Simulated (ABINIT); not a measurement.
**Run report: HfS, single-point calculation**

- system: HfS (P-6m2, 2 atoms in the cell)
- method: Kohn-Sham DFT of a periodic cell, RPBE, JTH PAW PBE v2.0, no spin polarisation (ABINIT 10.8.3)

The structure derives from a Materials Project entry.

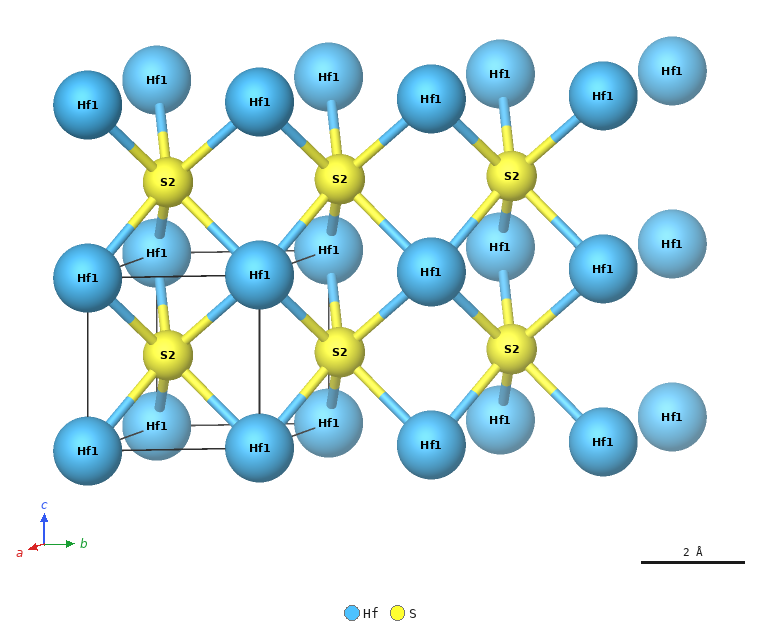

The input geometry (ball-and-stick view of the cell of the calculation, repeated 1 × 3 × 2, seen slightly off an axis; atoms are numbered from 1 in the order of the input). An atom can appear more than once, as a periodic image.

### Key numbers

```csv
quantity,value
outcome,converged
space group (tolerance 0.01 Å),P-6m2 (187)
electrons treated,18
free energy,−1642.6718 eV
Fermi energy,4.319 eV
gap on the k-point mesh,none (metallic)
pressure,4.63 GPa
largest force (length of the vector),under 0.001 eV/Å
hardware,"1 thread of Arm Neoverse V2, 24 GiB of memory available, shared host"
wall time,23 s
peak memory,0.13 GiB
```

### Notes

Spin–orbit coupling is left out, which matters for Hf.

### Input
```
# Pseudopotentials
pp_dirpath "./"
pseudos "Hf.GGA_PBE-JTH.xml, S.GGA_PBE-JTH.xml"

# Structure
acell 6.3970933118 6.3970933117 6.4803167811
rprim
     1.0000000000     0.0000000000     0.0000000000
    -0.5000000000     0.8660254038     0.0000000000
     0.0000000000     0.0000000000     1.0000000000
ntypat 2
znucl 72 16
natom 2
typat 1 2
xred
     0.0000000000     0.0000000000     0.0000000000
     0.6666666667     0.3333333333     0.5000000000

# Plane-wave basis
ecut 24.0
pawecutdg 46.0
pawxcdev 0

# k points
kptopt 1
ngkpt 9 9 8
nshiftk 1
shiftk 0.0 0.0 0.0

# Exchange and correlation
ixc 15

# Bands and occupations
nband 13
occopt 3
tsmear 0.05 eV

# SCF cycle
nstep 100
tolvrs 1.0e-9

# Output
iomode 3
prtwf 0
prtden 0
prteig 0
prtebands 0
enunit 2
```

Run as:
```bash
abinit run.abi > log 2>&1
```

### Output
```
.Version 10.8.3 of ABINIT
 Symmetries : space group P-6 m 2 (#187); Bravais hP (primitive hexag.)
================================================================================
 Values of the parameters that define the memory need of the present run
     intxc =       0    ionmov =       0      iscf =      17    lmnmax =      18
     lnmax =       6     mgfft =      30  mpssoang =       3    mqgrid =    3001
     natom =       2  nloc_mem =       2    nspden =       1   nspinor =       1
    nsppol =       1      nsym =      12    n1xccc =       1    ntypat =       2
    occopt =       3   xclevel =       2
       mpw =        1317          nfft =       27000          nkpt =          60
 PAW method is used; the additional fine FFT grid is defined by:
   mgfftf=        40    nfftf =     64000
================================================================================
================================================================================

--------------------------------------------------------------------------------
------------- Echo of variables that govern the present computation ------------
--------------------------------------------------------------------------------
 -outvars: echo values of preprocessed input variables --------
            acell      6.3970933118E+00  6.3970933117E+00  6.4803167811E+00 Bohr
              amu      1.78490000E+02  3.20660000E+01
             ecut      2.40000000E+01 Hartree
           enunit           2
                       outvar_i_n : Printing only first  50 k-points.
              ixc          15
                       outvar_i_n : Printing only first  50 k-points.
         kptrlatt        9    0    0      0    9    0      0    0    8
          kptrlen      5.18425342E+01
            natom           2
            nband          13
            ngfft          30      30      30
          ngfftdg          40      40      40
             nkpt          60
            nstep         100
             nsym          12
           ntypat           2
                       prtocc : prtvol=0, do not print more k-points.
           occopt           3
        pawecutdg      4.60000000E+01 Hartree
         pawxcdev           0
           prtden           0
        prtebands           0
           prteig           0
            prtwf           0
            rprim      1.0000000000E+00  0.0000000000E+00  0.0000000000E+00
                      -5.0000000000E-01  8.6602540380E-01  0.0000000000E+00
                       0.0000000000E+00  0.0000000000E+00  1.0000000000E+00
          spgroup         187
           tolvrs      1.00000000E-09
           tsmear      1.83746611E-03 Hartree
            typat      1  2
           useylm           1
                       outvars : Printing only first  50 k-points.
           xangst      0.0000000000E+00  0.0000000000E+00  0.0000000000E+00
                       1.6925979972E+00  9.7722190929E-01  1.7146179788E+00
            xcart      0.0000000000E+00  0.0000000000E+00  0.0000000000E+00
                       3.1985466559E+00  1.8466817728E+00  3.2401583905E+00
             xred      0.0000000000E+00  0.0000000000E+00  0.0000000000E+00
                       6.6666666667E-01  3.3333333333E-01  5.0000000000E-01
            znucl       72.00000   16.00000

================================================================================

 chkinp: Checking input parameters for consistency.

================================================================================
== DATASET  1 ==================================================================

--- !DatasetInfo
iteration_state: {dtset: 1, }
dimensions: {natom: 2, nkpt: 60, mband: 13, nsppol: 1, nspinor: 1, nspden: 1, mpw: 1317, }
cutoff_energies: {ecut:  24.0, pawecutdg:  46.0, }
electrons: {nelect:   1.80000000E+01, charge:   0.00000000E+00, occopt:   3.00000000E+00, tsmear:   1.83746611E-03, }
meta: {optdriver: 0, ionmov: 0, optcell: 0, iscf: 17, paral_kgb: 0, }
...

 Exchange-correlation functional for the present dataset will be:
  GGA: RPBE functional - ixc=15
  Hammer, L. B. Hansen, and J. K. Norskov, PRB 59, 7413 (1999)

 Real(R)+Recip(G) space primitive vectors, cartesian coordinates (Bohr,Bohr^-1):
 R(1)=  6.3970933  0.0000000  0.0000000  G(1)=  0.1563210  0.0902520  0.0000000
 R(2)= -3.1985467  5.5400453  0.0000000  G(2)=  0.0000000  0.1805039  0.0000000
 R(3)=  0.0000000  0.0000000  6.4803168  G(3)=  0.0000000  0.0000000  0.1543134
 Unit cell volume ucvol=  2.2966364E+02 bohr^3
 Angles (23,13,12)=  9.00000000E+01  9.00000000E+01  1.20000000E+02 degrees

 Coarse grid specifications (used for wave-functions):

 getcut: wavevector=  0.0000  0.0000  0.0000  ngfft=  30  30  30
         ecut(hartree)=     24.000   => boxcut(ratio)=   2.09920

 Fine grid specifications (used for densities):

 getcut: wavevector=  0.0000  0.0000  0.0000  ngfft=  40  40  40
         ecut(hartree)=     46.000   => boxcut(ratio)=   2.02171

--- Pseudopotential description ------------------------------------------------
- pspini: atom type   1  psp file is ./Hf.GGA_PBE-JTH.xml
 Pseudopotential format is: paw10
 basis_size (lnmax)=  6 (lmn_size= 18), orbitals=   0   0   1   1   2   2
 Spheres core radius: rc_sph= 2.41119446
 Shapefunction is SIN type: shapef(r)=[sin(pi*r/rshp)/(pi*r/rshp)]**2
 Radius for shape functions =  2.41119446
 Compensation charge density is not taken into account in XC energy/potential

- pspini: atom type   2  psp file is ./S.GGA_PBE-JTH.xml
 Pseudopotential format is: paw10
 basis_size (lnmax)=  4 (lmn_size=  8), orbitals=   0   0   1   1
 Spheres core radius: rc_sph= 1.90380259
 Shapefunction is SIN type: shapef(r)=[sin(pi*r/rshp)/(pi*r/rshp)]**2
 Radius for shape functions =  1.40128485
 Compensation charge density is not taken into account in XC energy/potential

   1.72914316E+03                                ecore*ucvol(ha*bohr**3)
--------------------------------------------------------------------------------

================================================================================

--- !BeginCycle
iteration_state: {dtset: 1, }
solver: {iscf: 17, nstep: 100, nline: 4, wfoptalg: 10, }
tolerances: {tolvrs: 1.00E-09, }
...

     iter   Etot(hartree)      deltaE(h)  residm     nres2
 ETOT  1  -59.473218015645    -5.947E+01 3.153E+00 1.245E+00
 ETOT  2  -60.375271525133    -9.021E-01 6.280E-02 1.561E+00
 ETOT  3  -60.367969721331     7.302E-03 1.052E-01 3.337E-01
 ETOT  4  -60.366975299373     9.944E-04 8.721E-03 2.702E-02
 ETOT  5  -60.367081153582    -1.059E-04 9.001E-03 3.066E-03
 ETOT  6  -60.367073059996     8.094E-06 8.975E-03 5.093E-05
 ETOT  7  -60.367073686591    -6.266E-07 1.957E-03 1.089E-05
 ETOT  8  -60.367073687323    -7.312E-10 1.249E-03 5.160E-07
 ETOT  9  -60.367073693460    -6.138E-09 1.151E-03 4.175E-08
 ETOT 10  -60.367073693645    -1.850E-10 5.546E-04 7.246E-10

 At SCF step   10       nres2   =  7.25E-10 < tolvrs=  1.00E-09 =>converged.

 Cartesian components of stress tensor (hartree/bohr^3)
  sigma(1 1)= -1.45144631E-04  sigma(3 2)=  0.00000000E+00
  sigma(2 2)= -1.45144631E-04  sigma(3 1)=  0.00000000E+00
  sigma(3 3)= -1.82026337E-04  sigma(2 1)= -2.94562120E-13

--- !ResultsGS
iteration_state: {dtset: 1, }
comment   : Summary of ground state results
lattice_vectors:
- [  6.3970933,   0.0000000,   0.0000000, ]
- [ -3.1985467,   5.5400453,   0.0000000, ]
- [  0.0000000,   0.0000000,   6.4803168, ]
lattice_lengths: [   6.39709,    6.39709,    6.48032, ]
lattice_angles: [ 90.000,  90.000, 120.000, ] # degrees, (23, 13, 12)
lattice_volume:   2.2966364E+02
convergence: {deltae: -1.850E-10, res2:  7.246E-10, residm:  5.546E-04, diffor: null, }
etotal    :  -6.03670737E+01
entropy   :   0.00000000E+00
fermie    :   1.58713185E-01
cartesian_stress_tensor: # hartree/bohr^3
- [ -1.45144631E-04,  -2.94562120E-13,   0.00000000E+00, ]
- [ -2.94562120E-13,  -1.45144631E-04,   0.00000000E+00, ]
- [  0.00000000E+00,   0.00000000E+00,  -1.82026337E-04, ]
pressure_GPa:   4.6320E+00
xred      :
- [  0.0000E+00,   0.0000E+00,   0.0000E+00, Hf]
- [  6.6667E-01,   3.3333E-01,   5.0000E-01,  S]
cartesian_forces: # hartree/bohr
- [  4.20916984E-29,  -2.43016534E-29,  -0.00000000E+00, ]
- [ -4.20916984E-29,   2.43016534E-29,  -0.00000000E+00, ]
force_length_stats: {min:   4.86033068E-29, max:   4.86033068E-29, mean:   4.86033068E-29, }
...

 Integrated electronic density in atomic spheres:
 ------------------------------------------------
 Atom  Sphere_radius  Integrated_density
    1        2.41119          9.53927988
    2        1.90380          3.68483346

================================================================================

 ----iterations are completed or convergence reached----

 Mean square residual over all n,k,spin=   70.207E-07; max=  55.462E-05
 reduced coordinates (array xred) for    2 atoms
       0.000000000000      0.000000000000      0.000000000000
       0.666666666667      0.333333333333      0.500000000000
 rms dE/dt=  3.1092E-28; max dE/dt=  5.3853E-28; dE/dt below (all hartree)
    1      -0.000000000000      0.000000000000      0.000000000000
    2       0.000000000000      0.000000000000      0.000000000000

 cartesian coordinates (angstrom) at end:
    1      0.00000000000000     0.00000000000000     0.00000000000000
    2      1.69259799717282     0.97722190929474     1.71461797883199

 cartesian forces (hartree/bohr) at end:
    1      0.00000000000000    -0.00000000000000    -0.00000000000000
    2     -0.00000000000000     0.00000000000000    -0.00000000000000
 frms,max,avg= 2.8061132E-29 4.2091698E-29   0.000E+00  0.000E+00  0.000E+00 h/b

 cartesian forces (eV/Angstrom) at end:
    1      0.00000000000000    -0.00000000000000    -0.00000000000000
    2     -0.00000000000000     0.00000000000000    -0.00000000000000
 frms,max,avg= 1.4429614E-27 2.1644422E-27   0.000E+00  0.000E+00  0.000E+00 e/A
 length scales=  6.397093311800  6.397093311700  6.480316781100 bohr
              =  3.385195994328  3.385195994275  3.429235957664 angstroms
 Fermi (or HOMO) energy (hartree) =   0.15871   Average Vxc (hartree)=  -0.43279
 Eigenvalues (hartree) for nkpt=  60  k points:
 kpt#   1, nband= 13, wtk=  0.00154, kpt=  0.0000  0.0000  0.0000 (reduced coord)
  -2.14629   -0.99724   -0.98770   -0.98770   -0.44456    0.00781    0.00781    0.01426
   0.04241    0.21469    0.25313    0.25690    0.26570
      occupation numbers for kpt#   1
   2.00000    2.00000    2.00000    2.00000    2.00000    2.00000    2.00000    2.00000
   2.00000    0.00000    0.00000    0.00000    0.00000
 prteigrs : prtvol=0 or 1, do not print more k-points.

 Fermi (or HOMO) energy (eV) =   4.31881   Average Vxc (eV)= -11.77693
 Eigenvalues (   eV  ) for nkpt=  60  k points:
 kpt#   1, nband= 13, wtk=  0.00154, kpt=  0.0000  0.0000  0.0000 (reduced coord)
 -58.40361  -27.13622  -26.87666  -26.87666  -12.09698    0.21251    0.21251    0.38802
   1.15399    5.84197    6.88802    6.99067    7.23000
 prteigrs : prtvol=0 or 1, do not print more k-points.

--- !EnergyTerms
iteration_state     : {dtset: 1, }
comment             : Components of total free energy in Hartree
kinetic             :  9.97750890516978E+00
hartree             :  7.16035811043166E+00
xc                  : -1.28163707034132E+01
Ewald energy        : -5.04323222722907E+01
psp_core            :  7.52902450795355E+00
local_psp           : -3.89138423048026E+00
PAW spherical_terms : -1.78938386920604E+01
internal            : -6.03670243746896E+01
'-kT*entropy'       : -3.78052568299192E-05
total_energy        : -6.03670621799464E+01
total_energy_eV     : -1.64267144551367E+03
...

--- !EnergyTermsDC
iteration_state     : {dtset: 1, }
comment             : '"Double-counting" decomposition of free energy'
band_energy         : -1.11634575495883E+01
Ewald energy        : -5.04323222722907E+01
psp_core            :  7.52902450795355E+00
xc_dc               : -1.21717863366420E+01
PAW spherical_terms :  5.87150576217894E+00
internal            : -6.03670358883885E+01
'-kT*entropy'       : -3.78052568299192E-05
total_energy_dc     : -6.03670736936453E+01
total_energy_dc_eV  : -1.64267175881738E+03
...

--- !EnergyTermsWithPAWCore
iteration_state     : {dtset: 1, }
comment             : 'Components of total free energy, including PAW core contributions'
Total energy        : -1.54783721958616E+04
Total energy DC     : -1.54783722073753E+04
Total energy (eV)   : -4.21187964280644E+05
Total energy DC (eV): -4.21187964593948E+05
...

 Cartesian components of stress tensor (hartree/bohr^3)
  sigma(1 1)= -1.45144631E-04  sigma(3 2)=  0.00000000E+00
  sigma(2 2)= -1.45144631E-04  sigma(3 1)=  0.00000000E+00
  sigma(3 3)= -1.82026337E-04  sigma(2 1)= -2.94562120E-13

-Cartesian components of stress tensor (GPa)         [Pressure=  4.6320E+00 GPa]
- sigma(1 1)= -4.27030247E+00  sigma(3 2)=  0.00000000E+00
- sigma(2 2)= -4.27030247E+00  sigma(3 1)=  0.00000000E+00
- sigma(3 3)= -5.35539972E+00  sigma(2 1)= -8.66631677E-09

== END DATASET(S) ==============================================================
================================================================================

 -outvars: echo values of variables after computation  --------
            acell      6.3970933118E+00  6.3970933117E+00  6.4803167811E+00 Bohr
           etotal     -6.0367073694E+01
            fcart      4.2091698400E-29 -2.4301653402E-29 -0.0000000000E+00
                      -4.2091698400E-29  2.4301653402E-29 -0.0000000000E+00
            rprim      1.0000000000E+00  0.0000000000E+00  0.0000000000E+00
                      -5.0000000000E-01  8.6602540380E-01  0.0000000000E+00
                       0.0000000000E+00  0.0000000000E+00  1.0000000000E+00
           strten     -1.4514463082E-04 -1.4514463097E-04 -1.8202633663E-04
                       0.0000000000E+00  0.0000000000E+00 -2.9456211990E-13
           xangst      0.0000000000E+00  0.0000000000E+00  0.0000000000E+00
                       1.6925979972E+00  9.7722190929E-01  1.7146179788E+00
             xred      0.0000000000E+00  0.0000000000E+00  0.0000000000E+00
                       6.6666666667E-01  3.3333333333E-01  5.0000000000E-01
 Calculation completed.
```
